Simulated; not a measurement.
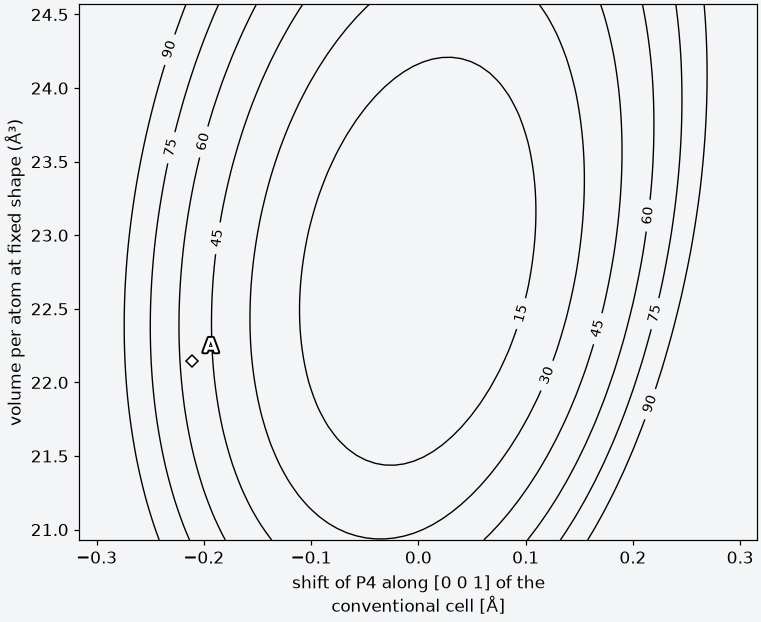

CaCd2P2 (P-3m1, No. 164; 5 atoms in the cell). The energy is mapped over a free internal coordinate and the cell. First axis: shift of P4 along [0 0 1] of the conventional cell, Cartesian (0 0 1), its symmetry partners moved as symmetry demands (measured in the relaxed cell). Second axis: volume per atom at fixed shape. Nothing is relaxed (all other coordinates fixed). The grid has 7 × 7 points. Points are written as (first, second). Energies are in meV/atom, from the lowest grid point. Theory: DFT PBE, scalar-relativistic, plane waves, PAW. Settings: cutoff 420 eV, k-mesh 9×9×4 in the order of the run's cell vectors, gaussian smearing 0.05 eV, no spin polarisation.

Drawn: contour lines labelled in meV/atom (none above 90), the point A. Between grid points the surface is interpolated.

Is A at rest? If not, where is it pushed?

Answer. A, at (−0.211 Å, 22.14 Å³), is not a stationary point. The computed force is 500 meV/atom for each Å towards larger values of the first coordinate and 4.3 meV/atom for each Å³ towards larger values of volume per atom at fixed shape.

Timing: the run behind this (5 atoms in its input) took 17 min of wall time on one thread of Arm Neoverse N1. Command: `dft run input.yaml --threads 1 --pin off --max-ram 2048MiB --backend cpu --events-out ev --progress --plain --runs-dir out`. The host was shared, and the program was a development build.
